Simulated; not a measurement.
**A series of single points on SnO2**

System: SnO2 (C2/m, 6 atoms in the cell).
Method: DFT LDA, scalar-relativistic, plane waves, PAW, no spin polarisation.

The 7 runs differ only in the geometry, by a shift of atoms along one path in a fixed cell. The shift s is measured from run 4: O4 moves along the Cartesian direction (0.00, −1.00, 0.00), and Sn1, Sn2, O3, O5 and O6 with it in fixed proportion. The structure derives from a Materials Project entry.

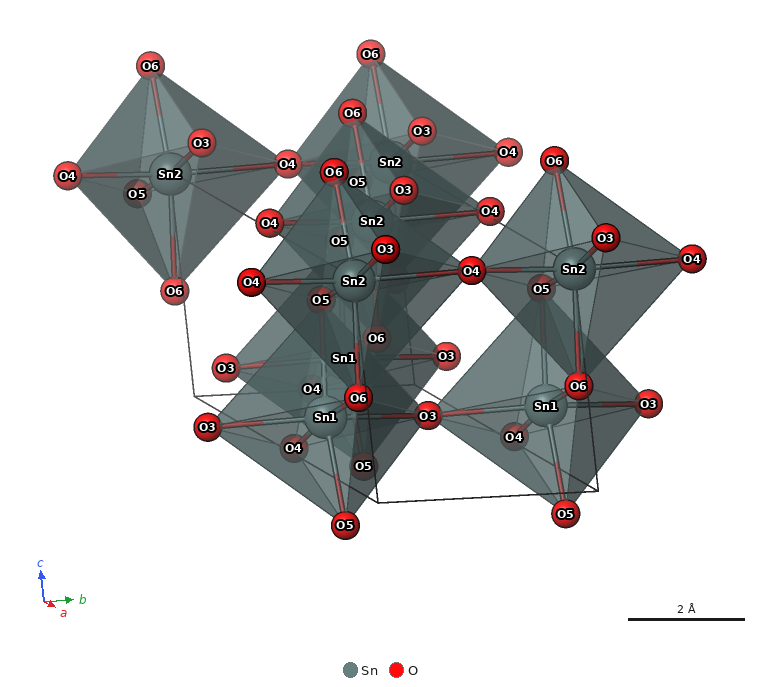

Figure 1. The structure of run 4 (polyhedral view of the cell 2 times as large as that of the calculation, set on its symmetry axes, seen slightly off an axis; polyhedra are completed across the faces of the cell; atoms are numbered from 1 in the order of the input). An atom can appear more than once, as a periodic image.

### Input of run 4
```yaml
crystal:
  lattice:
    - [-1.9861130365, 1.9861130365, 5.0901677903]
    - [1.9861130365, -1.9861130365, 5.0901677903]
    - [1.9861130365, 1.9861130365, -5.0901677903]
  atoms:
    - { symbol: Sn, position: [0.7624169087, 0.25, 0.5124169087] }
    - { symbol: Sn, position: [-0.0124169087, 0.0, -0.0124169087] }
    - { symbol: O, position: [0.815878684, 0.7969975834, 0.0188811006] }
    - { symbol: O, position: [0.934121316, 0.4530024166, 0.4811188994] }
    - { symbol: O, position: [0.2102223459, 0.2030024166, 0.0072199293] }
    - { symbol: O, position: [0.5397776541, 0.0469975834, 0.4927800707] }
basis:
  ecutwfc: 420
kpoints:
  mp_grid: { grid: [10, 10, 10] }
hamiltonian:
  xc: lda
scf:
  occupations: { method: gaussian, width: 0.05 }
output:
  forces: true
  stress: true
  eigenvalues: true
```

Command:
```bash
dft run input.yaml --threads 2 --pin off --max-ram 5120MiB --backend cpu --events-out ev --progress --plain --runs-dir out
```

Run 3 differs from it as follows:
```diff
-    - { symbol: Sn, position: [0.7624169087, 0.25, 0.5124169087] }
-    - { symbol: Sn, position: [-0.0124169087, 0.0, -0.0124169087] }
-    - { symbol: O, position: [0.815878684, 0.7969975834, 0.0188811006] }
-    - { symbol: O, position: [0.934121316, 0.4530024166, 0.4811188994] }
-    - { symbol: O, position: [0.2102223459, 0.2030024166, 0.0072199293] }
-    - { symbol: O, position: [0.5397776541, 0.0469975834, 0.4927800707] }
+    - { symbol: Sn, position: [0.7562084543, 0.25, 0.5062084543] }
+    - { symbol: Sn, position: [-0.0062084543, 0.0, -0.0062084543] }
+    - { symbol: O, position: [0.8064381337, 0.7969975834, 0.0094405503] }
+    - { symbol: O, position: [0.9435618663, 0.4530024166, 0.4905594497] }
+    - { symbol: O, position: [0.2066123813, 0.2030024166, 0.0036099647] }
+    - { symbol: O, position: [0.5433876187, 0.0469975834, 0.4963900353] }
```

### Results, with one run withheld

| run | shift s of O4 (Å) | free energy per atom, from the lowest run given (meV) | pressure (GPa) | gap on the mesh (eV) | force along the path (eV/Å) |
| --- | --- | --- | --- | --- | --- |
| 1 | −0.3750 | 86.33 | −0.71 | 1.34 | 3.904 |
| 2 | −0.2250 | 16.33 | −0.26 | 1.60 | 1.770 |
| 3 | −0.0375 | ? | ? | ? | ? |
| 4 | 0.0000 | 0.00 | −0.08 | 1.68 | −0.856 |
| 5 | 0.1125 | 28.91 | −0.38 | 1.54 | −2.262 |
| 6 | 0.1500 | 44.65 | −0.50 | 1.48 | −2.781 |
| 7 | 0.1875 | 63.74 | −0.61 | 1.41 | −3.329 |

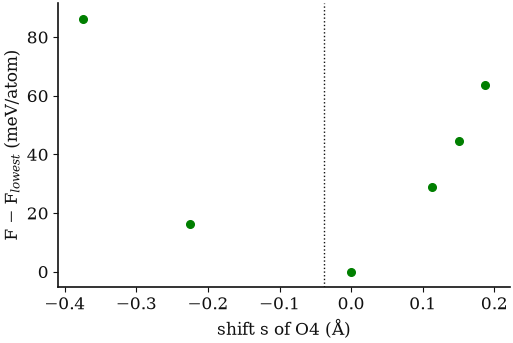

Figure 2. Free energy per atom of the runs given; the dotted line marks run 3.

Fit the runs given and predict run 3.

A cubic polynomial in the coordinate, fitted to the 6 runs given, misses them by at most 0.53 meV per atom. With x = s + 0.0250, it reads F = −3.7337 + 102.85 x + 1011.3 x² − 49.262 x³ (meV per atom). At run 3 it gives −4.86 meV per atom, and the run itself gives −4.00. The slope of the fit gives a force −dF/ds of −0.465 eV/Å along the path (summed over the atoms that move), and the printed forces give −0.424 eV/Å. The fit has its minimum at s = −0.0757 Å. The gap on the mesh lies between 1.34 eV (run 1) and 1.71 eV (run 3); run 3 has 1.71 eV. These are gaps of this functional on this mesh, which can miss the band edges; they aren't the measured gap.

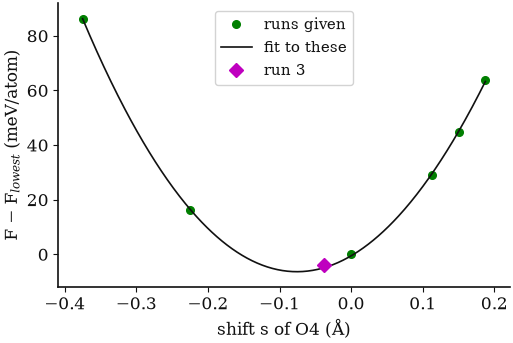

Figure 3. The fit and the withheld run.

### Output, shortened to warnings, some set-up lines, iterations and results (run 3)
```
Basis set: ecut = 420 eV, 1589 PW (Γ), FFT grids on a1+a3, a2+a3, a3
Symmetry: 4 space group operations
k-points: 282 of 1000
Initial density: superposition of atomic densities (neutral atoms: chi_scale 0, normalization atom), corrected by the library's trained network
[...]
SCF iter   1: F=—  HF=-13979.865865 eV  |F-HF|=—  |Δ(HF+E_count)|=         —  Δρ=1.62e-2  dr2=1.78e-1  ethr=1.77e-3  ⟨swp⟩=6.3  Hψ=40707  notcnv=0  defer=23
SCF iter   2: F=—  HF=-13979.815070 eV  |F-HF|=—  |Δ(HF+E_count)|=   5.08e-2  Δρ=4.32e-3  dr2=5.86e-3  ethr=3.43e-4  ⟨swp⟩=2.2  Hψ=15194  notcnv=0  defer=532
SCF iter   3: F=—  HF=-13979.813000 eV  |F-HF|=—  |Δ(HF+E_count)|=   2.07e-3  Δρ=1.86e-3  dr2=1.63e-3  ethr=1.13e-5  ⟨swp⟩=2.8  Hψ=16067  notcnv=0  defer=250
SCF iter   4: F=—  HF=-13979.812503 eV  |F-HF|=—  |Δ(HF+E_count)|=   4.97e-4  Δρ=3.17e-4  dr2=8.51e-5  ethr=3.14e-6  ⟨swp⟩=2.0  Hψ=15759  notcnv=0  defer=250
SCF iter   5: F=—  HF=-13979.812506 eV  |F-HF|=—  |Δ(HF+E_count)|=   3.33e-6  Δρ=7.99e-5  dr2=5.80e-6  ethr=1.64e-7  ⟨swp⟩=2.3  Hψ=11886  notcnv=0  defer=250
SCF iter   6: F=—  HF=-13979.812508 eV  |F-HF|=—  |Δ(HF+E_count)|=   1.84e-6  Δρ=1.89e-5  dr2=2.21e-7  ethr=1.12e-8  ⟨swp⟩=2.6  Hψ=12479  notcnv=0  defer=250
SCF iter   7: F=-13979.812508 eV  HF=-13979.812508 eV  |F-HF|=6.38e-8  |Δ(HF+E_count)|=   7.11e-9  Δρ=1.03e-5  dr2=7.06e-8  ethr=1.92e-10  ⟨swp⟩=9.6  Hψ=38430  notcnv=0
SCF 1 converged in 7 iterations: F = -13979.812508 eV  dr2 = 7.06e-8
SCF converged after 7 iterations
Free energy (F): -13979.812508 eV
Harris-Foulkes:  -13979.812508 eV  (|F-HF|=6.38e-8)
Internal energy: -13979.812508 eV  (E = F + TS)
E sigma→0 (E₀):  -13979.812508 eV
Fermi energy:    7.759707 eV
--- Per-component energies (eV) ---
  E_band       = -223.500124
  E_kinetic    = 1080.933271
  E_local      = -3537.574648  (includes V_loc(G=0)·N_el)
  E_nonlocal   = 151.049909
  E_hartree    = 1770.232733
  E_xc         = -1041.503767
  E_vxc        = -563.764066  (∫ρ·V_xc dr)
  E_paw        = -8602.603334  (= ΣΔE_a)
  E_vpaw       = -894.619305  (= ΣTr[D̂ρ^β])
  E_aug_tail   = 0.010058  (compensation charges beyond the density's cutoff)
  E_ewald      = -3801.594213
  E_core_change = 1.237482  (= ΣΔE_core)
  E_smearing   = -0.000000  (= −TS)
  E_closure    = 0.000000  (closes the sum)
  Σ components = -13979.812508   (vs F -13979.812508, Δ=0.00e0)
--- Forces (eV/Å), atoms counted from 1 ---
  atom   1  Sn     0.00000000    -0.23723050     0.01287817
  atom   2  Sn     0.00000000     0.23723050    -0.01287817
  atom   3  O      0.00000000    -0.04898056     0.01112570
  atom   4  O      0.00000000     0.04898056    -0.01112570
  atom   5  O      0.00000000    -0.01877676    -0.00322356
  atom   6  O      0.00000000     0.01877676     0.00322356
  max |Σ_I F_I| component: 3.12e-17 eV/Å
--- Stress (GPa, compression-positive) ---
       -0.050162       0.000000       0.000000
        0.000000       0.021348      -1.391900
        0.000000      -1.391900      -0.064859
  P = ⅓ Tr σ = -0.0312 GPa (-0.312 kbar)
```

Time and hardware: 7 timed runs behind this (LDA single point; inputs of 6 atoms) needed 17 to 19 s of wall time each (median 18 s), on 2 threads of Intel Xeon Platinum 8375C (Ice Lake). The hosts were shared, and the program was a development build.
